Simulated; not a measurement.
Sn8SO15 (cell charge +1, with a compensating background) (cell with a defect)

```xyz
24
Lattice="-4.8272 -4.8272 0.0000 -4.8272 4.8272 0.0000 4.8272 0.0000 -6.4763" Properties=species:S:1:pos:R:3 pbc="T T T"
Sn   -2.1264    2.3166   -1.6159
Sn   -2.4555   -2.3774   -4.8533
Sn   -2.4993   -2.3882   -1.6159
Sn   -2.4554    2.4498   -4.8548
Sn   -4.7786    0.0377   -3.2207
Sn   -4.7786    0.0376   -0.0110
Sn   -0.0896    0.0793   -3.3811
Sn   -0.0896   -4.7480   -6.3270
S    -4.2440    3.3555   -1.6160
O    -4.0097   -0.9993   -4.8338
O    -4.0294   -0.9971   -1.6158
O     0.8177   -0.9993   -4.8742
O    -0.7008    0.9781   -1.6159
O    -0.8494   -3.7285   -4.7562
O    -5.6321    1.1409   -1.6159
O    -0.8495    1.0987   -4.9519
O    -3.1271    1.3231   -3.2537
O     1.7001    1.3233   -6.4544
O    -3.3035   -3.4228   -3.2340
O    -3.3038    1.4046   -6.4741
O    -1.5185    3.4497   -3.2382
O    -1.5187   -1.3773   -6.4699
O    -1.6753   -1.3311   -3.2521
O     3.1518   -1.3311   -6.4560
```

Spin-polarised.

The calculation used an electronic-structure code, DFT PBE, scalar-relativistic, plane waves, PAW.

### What can the converged valence pseudo-density, electron localisation function and spin density tell about the bonding?

Sn–O (1.96 Å): the density is about 0.83 e/Å³ at the midpoint; the ELF peaks at about 0.80 in the valence shell of O, 0.6 Å from its nucleus, and is about 0.25 at the midpoint (no localised pair shows between them).
Sn–S (2.36 Å): ρ at the midpoint is about 0.62 e/Å³; the ELF peaks at about 0.90 in the valence shell of S, 0.8 Å from its nucleus, and is about 0.55 at the midpoint.
Sn–O (2.07 Å): ρ at the midpoint is about 0.64 e/Å³; the ELF peaks at about 0.85 in the valence shell of O, 0.6 Å from its nucleus, and is about 0.25 at the midpoint (no localised pair shows between them).
Sn–O (2.13 Å): the density is about 0.56 e/Å³ at the midpoint; the ELF peaks at about 0.85 in the valence shell of O, 0.6 Å from its nucleus, and is about 0.25 at the midpoint; no localised pair shows between them.
The largest spin moments sit on S: +0.4 μB in one cell of 24 atoms, with smaller moments on O (up to +0.19 μB): with much of the spin spread outside that site. The cell of the calculation (24 atoms) carries 1.0 μB of net spin moment.

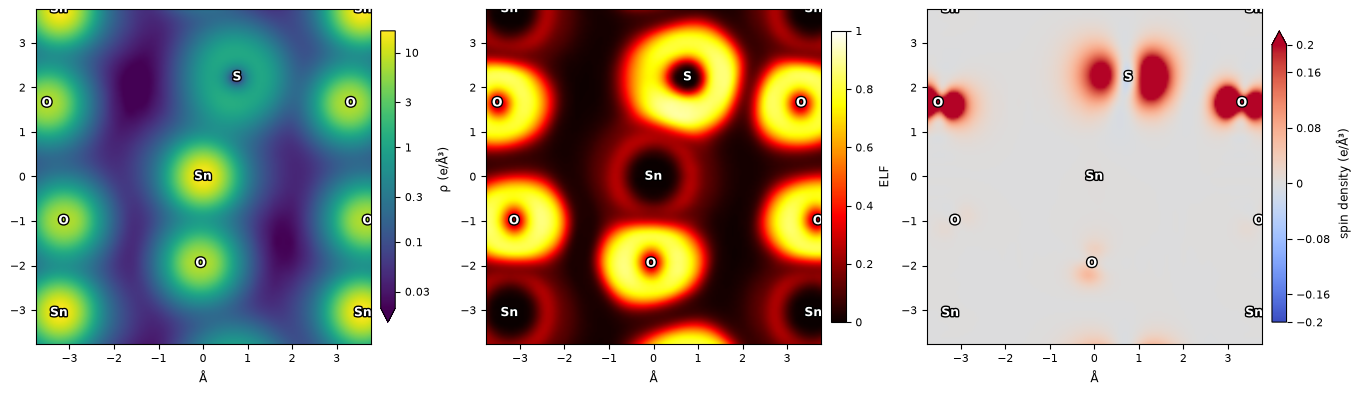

Computed valence pseudo-density, electron localisation function and spin density on the (001) plane of the calculation cell, in this order. 

Time and hardware: the PBE relaxation behind this (24 atoms in its input) needed 9.5 min of wall time on 4 threads of Arm Neoverse V2, with a peak memory of 1.6 GiB. Command: `dft run input.yaml --threads 4 --pin off --max-ram 10240MiB --backend cpu --events-out ev --progress --plain --runs-dir out`. The host was shared, and the program was a development build.
